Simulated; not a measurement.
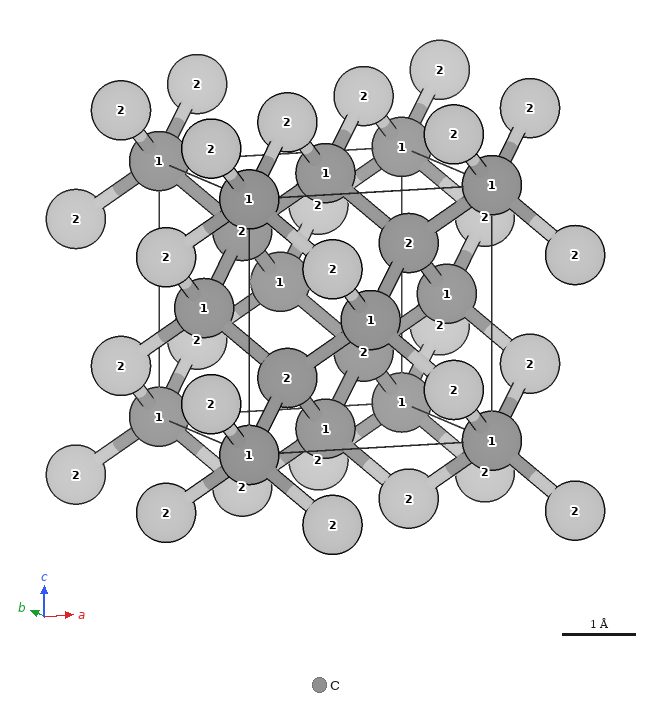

*The structure as given in the input (ball-and-stick view of the cell 4 times as large as that of the calculation, set on its symmetry axes, seen slightly off an axis; neighbours outside the cell are drawn fainter; atoms are numbered from 1 in the order of the input).*

Near neighbours in the crystal (not all of them lie inside the picture): C has 4 C at 1.54 Å.

Geometry relaxation of C (part 1 of 2)

- system: C (Fd-3m, 2 atoms in the cell)
- method: DFT PBEsol, scalar-relativistic, plane waves, PAW, no spin polarisation

The structure derives from an entry of the Crystallography Open Database. Figures and captions count atoms from 1; the log counts them from 0 in places.

## Output
```
Engine: dft, x86_64-unknown-linux-gnu
Pseudopotentials: kind: paw
Pseudopotential: C, paw, valence charge 4, recommended cutoff 420 eV (normal), C.paw
Functional definition: PBEsol
  exchange = pbesol_x
  correlation = pbesol_c
Crystal: 2 atoms, lattice volume = 11.344 Å³
Basis set: ecut = 420 eV, 229 PW (Γ), exchange–correlation on 36×36×36 points (8 copies of the dense FFT grid, shifted against one another)
Bands: 8, of which v1, the nominal top of the filled ones, is band 4 counted from 1 (3 counted from 0)
Symmetry: 48 space group operations
Space group: Fd-3m (ITA 227), of the structure as read, at distance tolerance 2.2e-5 Å
k-points: 72 of 1728
Non-local potential: C, projectors of the file, l = 0: 2, l = 1: 2, l = 2: 1
PAW form: soft (Blöchl's): semilocal exchange-correlation on the pseudo side does not see the compensation charge
PAW frozen core: C, regenerated for the run's functional, and the local potential with it (the file was generated under x = pbe(κ = 0.804, μ = 0.2195149727645171), c = pbe(β = 0.06672455060314922))
PAW one-centre angular grid: C, 110 points (default); XC on 64 Gauss nodes
Initial density: superposition of atomic densities (neutral atoms: chi_scale 0, normalization atom), corrected by the library's trained network
Initial wavefunctions: pseudopotential atomic-orbital guess
Functional: x = pbesol(κ = 0.804, μ = 0.12345679012345678), c = pbesol(β = 0.046)
SCF iter   1: F=—  HF=-493.334900 eV  |F-HF|=—  |Δ(HF+E_count)|=         —  Δρ=5.32e-3  dr2=2.64e-3  ethr=1.77e-3  ⟨swp⟩=5.3  Hψ=3817  notcnv=0
preconditioner: auto → none  [insulator: Δε(μ)=4.016 eV  Ē_g=19.580 eV  σ=0.020 eV  W_gap=1.00  n_scr=0 (ndim 8)  ℏωp=31.2 eV  f_vac=0.000  D(μ)=0.00/eV (n_scr^D=0)  ε∞_Penn≈3.5]
SCF iter   2: F=—  HF=-493.334208 eV  |F-HF|=—  |Δ(HF+E_count)|=   6.92e-4  Δρ=2.13e-3  dr2=4.20e-4  ethr=3.30e-5  ⟨swp⟩=2.1  Hψ=1457  notcnv=0
SCF iter   3: F=—  HF=-493.334132 eV  |F-HF|=—  |Δ(HF+E_count)|=   7.56e-5  Δρ=2.05e-4  dr2=2.44e-6  ethr=5.24e-6  ⟨swp⟩=2.0  Hψ=865  notcnv=0
SCF iter   4: F=—  HF=-493.334133 eV  |F-HF|=—  |Δ(HF+E_count)|=   1.03e-6  Δρ=3.31e-5  dr2=7.96e-8  ethr=3.05e-8  ⟨swp⟩=2.0  Hψ=864  notcnv=0
iter 5 did not close the SCF: its close was put off for the readings that it lacked (scf_convergence_deferred on its scf_iter line)
SCF iter   5: F=-493.334133 eV  HF=-493.334133 eV  |F-HF|=2.12e-10  |Δ(HF+E_count)|=   3.10e-8  Δρ=3.65e-6  dr2=6.31e-10  ethr=9.95e-10  ⟨swp⟩=2.1  Hψ=869  notcnv=0
SCF iter   6: F=-493.334133 eV  HF=-493.334133 eV  |F-HF|=1.71e-13  |Δ(HF+E_count)|=  1.47e-10  Δρ=4.08e-8  dr2=3.14e-14  ethr=7.89e-12  ⟨swp⟩=3.8  Hψ=2482  notcnv=0
SCF 1 converged in 6 iterations: F = -493.334133 eV  dr2 = 3.14e-14
  greatest PAW one-centre occupation: 0.641 electrons in one spin orbital (limit 2), on the C atom at site 1 (counted from 0), in its partial waves of l = 0
relax step   1: F+E_penalty+E_count = -493.33413313 eV  Δ(F+E_penalty+E_count) = +0.000e0 eV  max|allowed force component| = 2.371e-17 eV/Å  Δτ_max = 0.0000 Å  P = -4.800 GPa  Ω = 11.344 Å³  (6 SCF iters, accepted)
Crystal: 2 atoms, lattice volume = 11.269 Å³
Initial density: handed on by an earlier stage of this run
Initial wavefunctions: those handed on with the density
iter 1 solved again at ethr=3.69e-6 eV; its pass at ethr=3.10e-3 eV (dr2=2.95e-4 eV) is discarded
SCF iter   1: F=—  HF=-493.336272 eV  |F-HF|=—  |Δ(HF+E_count)|=         —  Δρ=1.73e-3  dr2=2.86e-4  ethr=3.69e-6  ⟨swp⟩=1.0  Hψ=4141  notcnv=0
preconditioner: auto → none  [insulator: Δε(μ)=4.065 eV  Ē_g=19.676 eV  σ=0.020 eV  W_gap=1.00  n_scr=0 (ndim 8)  ℏωp=31.3 eV  f_vac=0.000  D(μ)=0.00/eV (n_scr^D=0)  ε∞_Penn≈3.5]
SCF iter   2: F=—  HF=-493.336181 eV  |F-HF|=—  |Δ(HF+E_count)|=   9.09e-5  Δρ=6.89e-4  dr2=4.76e-5  ethr=3.58e-6  ⟨swp⟩=1.7  Hψ=726  notcnv=0
SCF iter   3: F=—  HF=-493.336165 eV  |F-HF|=—  |Δ(HF+E_count)|=   1.60e-5  Δρ=4.70e-5  dr2=9.68e-8  ethr=5.95e-7  ⟨swp⟩=2.2  Hψ=867  notcnv=0
iter 4 did not close the SCF: its close was put off for the readings that it lacked (scf_convergence_deferred on its scf_iter line)
SCF iter   4: F=-493.336165 eV  HF=-493.336165 eV  |F-HF|=3.81e-11  |Δ(HF+E_count)|=   1.13e-7  Δρ=1.90e-6  dr2=1.66e-10  ethr=1.21e-9  ⟨swp⟩=2.3  Hψ=868  notcnv=0
iter 5 did not close the SCF: its close was put off for the readings that it lacked (scf_convergence_deferred on its scf_iter line)
SCF iter   5: F=-493.336165 eV  HF=-493.336165 eV  |F-HF|=1.14e-12  |Δ(HF+E_count)|=  5.50e-11  Δρ=2.25e-7  dr2=1.33e-12  ethr=2.08e-12  ⟨swp⟩=1.1  Hψ=593  notcnv=0
SCF iter   6: F=-493.336165 eV  HF=-493.336165 eV  |F-HF|=5.68e-14  |Δ(HF+E_count)|=  1.08e-12  Δρ=1.08e-8  dr2=4.96e-15  ethr=1.00e-12  ⟨swp⟩=3.1  Hψ=2023  notcnv=0
SCF 2 converged in 6 iterations: F = -493.336165 eV  dr2 = 4.96e-15
  greatest PAW one-centre occupation: 0.643 electrons in one spin orbital (limit 2), on the C atom at site 1 (counted from 0), in its partial waves of l = 0
relax step   2: F+E_penalty+E_count = -493.33616549 eV  Δ(F+E_penalty+E_count) = -2.032e-3 eV  max|allowed force component| = 1.573e-16 eV/Å  Δτ_max = 0.0000 Å  P = -1.846 GPa  Ω = 11.269 Å³  energy of the carried Pulay correction = +4.825e-4 eV  (6 SCF iters, dr2 threshold 2.00e-7 eV, accepted)
Crystal: 2 atoms, lattice volume = 11.223 Å³
iter 1 solved again at ethr=1.44e-6 eV; its pass at ethr=3.10e-3 eV (dr2=1.15e-4 eV) is discarded
SCF iter   1: F=—  HF=-493.336769 eV  |F-HF|=—  |Δ(HF+E_count)|=         —  Δρ=1.08e-3  dr2=1.11e-4  ethr=1.44e-6  ⟨swp⟩=1.0  Hψ=4154  notcnv=0
preconditioner: auto → none  [insulator: Δε(μ)=4.071 eV  Ē_g=19.736 eV  σ=0.020 eV  W_gap=1.00  n_scr=0 (ndim 8)  ℏωp=31.4 eV  f_vac=0.000  D(μ)=0.00/eV (n_scr^D=0)  ε∞_Penn≈3.5]
SCF iter   2: F=—  HF=-493.336734 eV  |F-HF|=—  |Δ(HF+E_count)|=   3.54e-5  Δρ=4.31e-4  dr2=1.85e-5  ethr=1.39e-6  ⟨swp⟩=1.7  Hψ=723  notcnv=0
iter 3 did not close the SCF: its close was put off for the readings that it lacked (scf_convergence_deferred on its scf_iter line)
SCF iter   3: F=-493.336728 eV  HF=-493.336728 eV  |F-HF|=4.30e-8  |Δ(HF+E_count)|=   5.88e-6  Δρ=2.93e-5  dr2=3.90e-8  ethr=2.31e-7  ⟨swp⟩=2.2  Hψ=867  notcnv=0
iter 4 did not close the SCF: its close was put off for the readings that it lacked (scf_convergence_deferred on its scf_iter line)
SCF iter   4: F=-493.336728 eV  HF=-493.336728 eV  |F-HF|=5.08e-11  |Δ(HF+E_count)|=   4.47e-8  Δρ=1.46e-6  dr2=1.48e-10  ethr=4.88e-10  ⟨swp⟩=2.3  Hψ=870  notcnv=0
iter 5 did not close the SCF: its close was put off for the readings that it lacked (scf_convergence_deferred on its scf_iter line)
SCF iter   5: F=-493.336728 eV  HF=-493.336728 eV  |F-HF|=2.84e-13  |Δ(HF+E_count)|=  3.82e-11  Δρ=1.34e-7  dr2=4.93e-13  ethr=1.85e-12  ⟨swp⟩=2.0  Hψ=851  notcnv=0
SCF iter   6: F=-493.336728 eV  HF=-493.336728 eV  |F-HF|=1.14e-13  |Δ(HF+E_count)|=  3.41e-13  Δρ=4.46e-9  dr2=5.57e-16  ethr=1.00e-12  ⟨swp⟩=3.0  Hψ=2007  notcnv=0
SCF 3 converged in 6 iterations: F = -493.336728 eV  dr2 = 5.57e-16
relax step   3: F+E_penalty+E_count = -493.33672822 eV  Δ(F+E_penalty+E_count) = -5.627e-4 eV  max|allowed force component| = 2.776e-16 eV/Å  Δτ_max = 0.0000 Å  P = +0.025 GPa  Ω = 11.223 Å³  energy of the carried Pulay correction = +7.825e-4 eV  (6 SCF iters, dr2 threshold 2.00e-7 eV, accepted)
Initial wavefunctions: pseudopotential atomic-orbital guess (no wavefunctions were taken with the density)
iter 1 solved again at ethr=2.64e-8 eV; its pass at ethr=3.10e-3 eV (dr2=2.11e-6 eV) is discarded
SCF iter   1: F=—  HF=-493.335983 eV  |F-HF|=—  |Δ(HF+E_count)|=         —  Δρ=9.08e-5  dr2=1.32e-7  ethr=2.64e-8  ⟨swp⟩=3.4  Hψ=5587  notcnv=0
preconditioner: auto → none  [insulator: Δε(μ)=4.065 eV  Ē_g=19.736 eV  σ=0.020 eV  W_gap=1.00  n_scr=0 (ndim 8)  ℏωp=31.4 eV  f_vac=0.000  D(μ)=0.00/eV (n_scr^D=0)  ε∞_Penn≈3.5]
SCF iter   2: F=—  HF=-493.335983 eV  |F-HF|=—  |Δ(HF+E_count)|=   6.47e-7  Δρ=4.49e-5  dr2=2.97e-8  ethr=1.65e-9  ⟨swp⟩=1.0  Hψ=576  notcnv=0
SCF iter   3: F=—  HF=-493.335983 eV  |F-HF|=—  |Δ(HF+E_count)|=   3.53e-8  Δρ=1.96e-6  dr2=6.89e-11  ethr=3.72e-10  ⟨swp⟩=2.0  Hψ=864  notcnv=0
iter 4 did not close the SCF: its close was put off for the readings that it lacked (scf_convergence_deferred on its scf_iter line)
SCF iter   4: F=-493.335983 eV  HF=-493.335983 eV  |F-HF|=2.84e-13  |Δ(HF+E_count)|=  9.45e-11  Δρ=9.83e-8  dr2=2.16e-13  ethr=1.00e-12  ⟨swp⟩=2.0  Hψ=818  notcnv=0
iter 5 did not close the SCF: its close was put off for the readings that it lacked (scf_convergence_deferred on its scf_iter line)
SCF iter   5: F=-493.335983 eV  HF=-493.335983 eV  |F-HF|=1.14e-13  |Δ(HF+E_count)|=  1.71e-13  Δρ=7.19e-9  dr2=2.50e-15  ethr=1.00e-12  ⟨swp⟩=1.0  Hψ=576  notcnv=0
iter 6 did not close the SCF: its close was put off for the readings that it lacked (scf_convergence_deferred on its scf_iter line)
SCF iter   6: F=-493.335983 eV  HF=-493.335983 eV  |F-HF|=0.00e0  |Δ(HF+E_count)|=  1.14e-13  Δρ=4.38e-10  dr2=9.13e-18  ethr=1.00e-12  ⟨swp⟩=1.0  Hψ=576  notcnv=0
iter 7 did not close the SCF: its close was put off for the readings that it lacked (scf_convergence_deferred on its scf_iter line)
SCF iter   7: F=-493.335983 eV  HF=-493.335983 eV  |F-HF|=5.68e-14  |Δ(HF+E_count)|=  5.68e-14  Δρ=6.90e-11  dr2=3.47e-19  ethr=1.00e-12  ⟨swp⟩=1.0  Hψ=576  notcnv=0
SCF iter   8: F=-493.335983 eV  HF=-493.335983 eV  |F-HF|=2.27e-13  |Δ(HF+E_count)|=  5.68e-14  Δρ=5.93e-12  dr2=8.91e-22  ethr=1.00e-12  ⟨swp⟩=1.1  Hψ=1445  notcnv=0
SCF 4 converged in 8 iterations: F = -493.335983 eV  dr2 = 8.91e-22
relax step   4: F+E_penalty+E_count = -493.33598333 eV  Δ(F+E_penalty+E_count) = +7.449e-4 eV  max|allowed force component| = 2.405e-16 eV/Å  Δτ_max = 0.0000 Å  P = -0.093 GPa  Ω = 11.223 Å³  stress off target by 9.28e-2 GPa  SCF on the basis re-selected at this cell (its energy is not comparable with the rows above)  (8 SCF iters)
basis re-selected at this cell: Δ(F+E_penalty+E_count) = +7.449e-4 eV, ΔP = -0.118 GPa vs the last step (what re-selecting the basis moved, of the pressure what is left beyond the Pulay correction that the steps carried, after the strain that the cell walked since its last selection, with what the two solves' SCF thresholds leave and, on support functions, any second-order correction that the steps lacked; it is no measure of the basis error at this ecutwfc). This SCF's stress stands 9.28e-2 GPa from its target on what of the cell is left free (relax.cell.stress_tol is 5.00e-2 GPa) and its largest allowed force component is 2.41e-16 eV/Å (relax.f_tol is 5.00e-3 eV/Å): not within both, so this SCF does not close the relaxation
Crystal: 2 atoms, lattice volume = 11.221 Å³
iter 1 solved again at ethr=3.56e-9 eV; its pass at ethr=3.10e-3 eV (dr2=2.85e-7 eV) is discarded
SCF iter   1: F=—  HF=-493.335998 eV  |F-HF|=—  |Δ(HF+E_count)|=         —  Δρ=5.37e-5  dr2=2.75e-7  ethr=3.56e-9  ⟨swp⟩=1.0  Hψ=4149  notcnv=0
preconditioner: auto → none  [insulator: Δε(μ)=4.066 eV  Ē_g=19.739 eV  σ=0.020 eV  W_gap=1.00  n_scr=0 (ndim 8)  ℏωp=31.4 eV  f_vac=0.000  D(μ)=0.00/eV (n_scr^D=0)  ε∞_Penn≈3.5]
SCF iter   2: F=—  HF=-493.335999 eV  |F-HF|=—  |Δ(HF+E_count)|=   1.35e-7  Δρ=2.14e-5  dr2=4.58e-8  ethr=3.44e-9  ⟨swp⟩=1.7  Hψ=717  notcnv=0
iter 3 did not close the SCF: its close was put off for the readings that it lacked (scf_convergence_deferred on its scf_iter line)
SCF iter   3: F=-493.335999 eV  HF=-493.335999 eV  |F-HF|=1.06e-10  |Δ(HF+E_count)|=   1.45e-8  Δρ=1.47e-6  dr2=9.55e-11  ethr=5.72e-10  ⟨swp⟩=2.2  Hψ=867  notcnv=0
iter 4 did not close the SCF: its close was put off for the readings that it lacked (scf_convergence_deferred on its scf_iter line)
SCF iter   4: F=-493.335999 eV  HF=-493.335999 eV  |F-HF|=0.00e0  |Δ(HF+E_count)|=  1.15e-10  Δρ=6.68e-8  dr2=2.59e-13  ethr=1.19e-12  ⟨swp⟩=2.3  Hψ=868  notcnv=0
iter 5 did not close the SCF: its close was put off for the readings that it lacked (scf_convergence_deferred on its scf_iter line)
SCF iter   5: F=-493.335999 eV  HF=-493.335999 eV  |F-HF|=1.14e-13  |Δ(HF+E_count)|=  1.14e-13  Δρ=7.17e-9  dr2=1.35e-15  ethr=1.00e-12  ⟨swp⟩=1.0  Hψ=576  notcnv=0
iter 6 did not close the SCF: its close was put off for the readings that it lacked (scf_convergence_deferred on its scf_iter line)
SCF iter   6: F=-493.335999 eV  HF=-493.335999 eV  |F-HF|=1.14e-13  |Δ(HF+E_count)|=  1.14e-13  Δρ=4.16e-10  dr2=1.09e-17  ethr=1.00e-12  ⟨swp⟩=1.0  Hψ=576  notcnv=0
SCF iter   7: F=-493.335999 eV  HF=-493.335999 eV  |F-HF|=1.71e-13  |Δ(HF+E_count)|=  2.27e-13  Δρ=9.60e-11  dr2=1.85e-19  ethr=1.00e-12  ⟨swp⟩=1.1  Hψ=1454  notcnv=0
SCF 5 converged in 7 iterations: F = -493.335999 eV  dr2 = 1.85e-19
relax step   5: F+E_penalty+E_count = -493.33599860 eV  Δ(F+E_penalty+E_count) = -1.528e-5 eV  max|allowed force component| = 3.146e-16 eV/Å  Δτ_max = 0.0000 Å  P = -0.000 GPa  Ω = 11.221 Å³  energy of the carried Pulay correction = +1.461e-5 eV  (7 SCF iters, accepted)
iter 1 solved again at ethr=2.23e-8 eV; its pass at ethr=3.10e-3 eV (dr2=1.78e-6 eV) is discarded
```

Timing: a run of the PBEsol cell relaxation behind this (2 atoms in its input) took 2.6 s of wall time on 4 threads of Intel Xeon Platinum 8259CL (Skylake/Cascade Lake), with a peak memory of 0.32 GiB. Launch command: `dft run input.yaml --threads 4 --pin off --max-ram 12288MiB --backend cpu --events-out ev --progress --plain --runs-dir out`. The host was shared, and the program was a development build.
